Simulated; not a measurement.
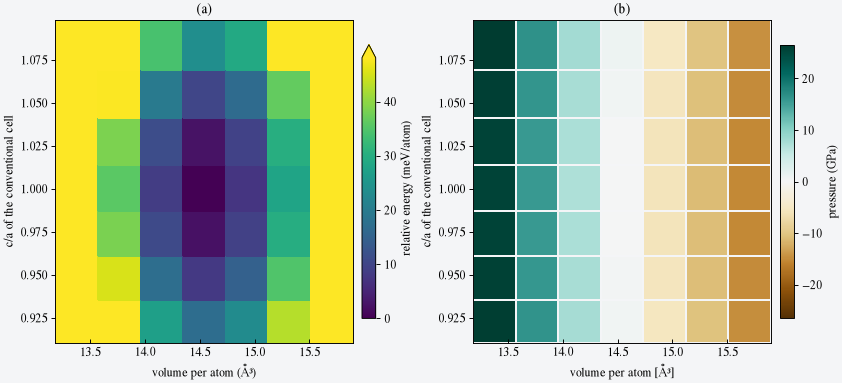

ZnPt₃ (Pm-3m, No. 221; 4 atoms in the cell). The energy is mapped over volume and the cell's shape. The first coordinate is: volume per atom; the second: c/a of the conventional cell. Nothing is relaxed (symmetry fixes all fractional coordinates). Grid: 7 × 7 points. Points are written as (first, second). All energies are given in meV/atom relative to the lowest grid point. Computed with DFT PBEsol, scalar-relativistic, plane waves, PAW. Settings: cutoff 520 eV, k-mesh 12×12×12, gaussian smearing 0.15 eV, no spin polarisation.

Panel (a) is the energy and panel (b) the computed pressure on the same grid.

The picture shows one coloured cell a grid point, one colour for all values above the top of the scale.

**How does the pressure vary over the map, and what is it at the lowest grid point?**

It runs from −15.3 GPa at (15.705 Å³, 1.000) to 26.6 GPa at (13.379 Å³, 1.083). At the lowest grid point, (14.542 Å³, 1.000), it is 0.1 GPa. The pressure is minus the slope of the energy with volume, so it vanishes at the true minimum, which need not be a grid point.

```tsv
c/a of the conventional cell ↓, volume per atom →	13.379	13.767	14.154	14.542	14.930	15.318	15.705
1.083	26.6	16.5	8.1	0.9	−5.2	−10.3	−14.7
1.055	26.0	16.0	7.6	0.4	−5.6	−10.7	−15.0
1.027	25.7	15.7	7.3	0.1	−5.9	−11.0	−15.3
1.000	25.6	15.6	7.2	0.1	−6.0	−11.1	−15.3
0.974	25.6	15.7	7.3	0.1	−5.9	−11.0	−15.3
0.948	25.9	15.9	7.5	0.3	−5.7	−10.8	−15.1
0.923	26.2	16.2	7.8	0.6	−5.4	−10.6	−14.9
```

Cost: the run behind this (4 atoms in its input) took 9.1 min of wall time on 2 threads of Arm Neoverse V2. Command: `dft run input.yaml --threads 2 --pin off --max-ram 4096MiB --backend cpu --events-out ev --progress --plain --runs-dir out`. The host was shared, so the time is rough. The program was a development build.
